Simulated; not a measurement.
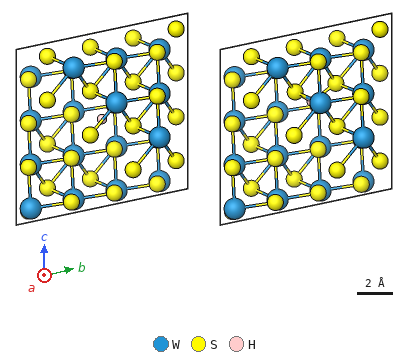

Two geometries of a defect cell of composition HW₁₆S₃₂, drawn at one scale. One is the start of a relaxation, the other its converged end. The picture is a ball-and-stick view of the cell of the calculation (origin shifted), seen along the a axis.

Level of theory: DFT PBE, scalar-relativistic, plane waves, PAW. (plane-wave cutoff 420 eV; k-point mesh 2 × 2 × 2; occupations gaussian; smearing width 0.01 eV; mesh shifted by (0.5, 0.5, 0.5); collinear spin; atoms relaxed in a fixed cell; force threshold 0.025 eV/Å; at most 45 steps)

**Which geometry has the lower energy?**

The right one is the relaxed one. Case: H interstitial, charge +0, atoms relaxed at the host's cell. After 10 accepted moves (11 points after the start) the energy has fallen by 0.147 eV per cell of the calculation. The largest force component goes from 0.038 to 0.014 eV/Å. The line search rejected the trial step at point 10 of the run, counted from 0. The largest move is that of the H atom, 1.28 Å along [1 1 3]. By element the largest moves are H 1.28 Å, S 0.11 Å, W 0.03 Å. The cell doesn't change. Near-neighbour distances that change, for instance: H–S 2.813 → 1.795 Å, S–W 2.420 → 2.515 Å, W–W 3.188 → 3.176 Å, S–W 2.420 → 2.413 Å. Among the angles between lasting bonds that change: S–W–S 82.4° → 77.1°, W–S–W 82.4° → 80.4°.
